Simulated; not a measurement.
The structure in question:

```
Gd Te
1.0
     6.09984    0.00000    0.00000
     0.00000    6.09984    0.00000
     0.00000    0.00000    6.09984
Gd Te
4 4
Direct
  0.00000 0.00000 0.00000
  0.00000 0.50000 0.50000
  0.50000 0.00000 0.50000
  0.50000 0.50000 0.00000
  0.50000 0.00000 0.00000
  0.50000 0.50000 0.50000
  0.00000 0.00000 0.50000
  0.00000 0.50000 0.00000
```

Describe what this structure looks like.

Composition: GdTe. Symmetry: Fm-3m (No. 225), face-centred cubic lattice. It adopts the structure known as rock salt (NaCl type). Atoms per cell: 8 (4 Gd, 4 Te). The polyhedra are GdTe6 octahedra; they share corners and edges. Gd is linked to six Te in an octahedral arrangement at 3.05 Å. Around each Te lie six Gd in an octahedral arrangement at 3.05 Å. The bonds build a three-dimensional framework.

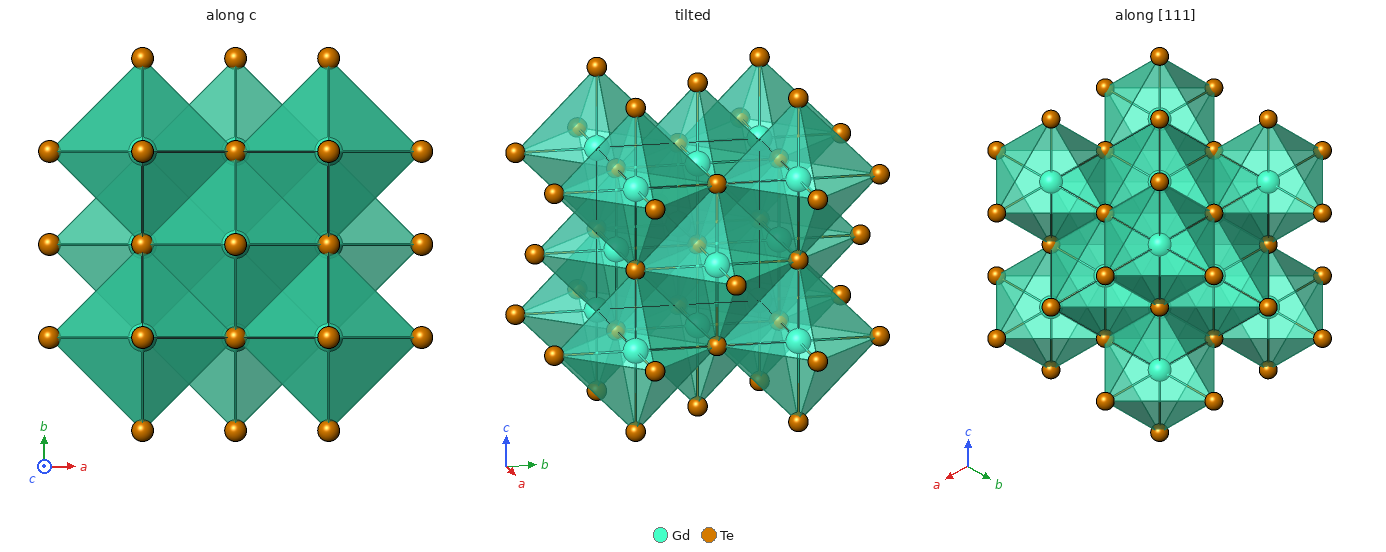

Drawn in the polyhedral manner and seen along the c axis, slightly off an axis and along [111]. Atoms at the boundary of the conventional unit cell (the box) are drawn once for each face, edge or corner they touch. A few atoms beyond the faces are included. Colours: gadolinium teal, tellurium orange.

Origin of the cell: a structure listed in the Materials Project. The cell was then strained or its atoms displaced on purpose. It went into a calculation with the program.

At this level of theory the cell isn't at rest (compressed, at 5 GPa), so its distances can differ from those at equilibrium, the more so the softer the solid.

Time and hardware: the run behind this (2 atoms in its input) took 16 s on one thread (processor not recorded). Launch command: `dft run input.yaml --threads 1 --pin off --max-ram 3072MiB --backend cpu --events-out ev --progress --plain --runs-dir out`. The program was a development build.
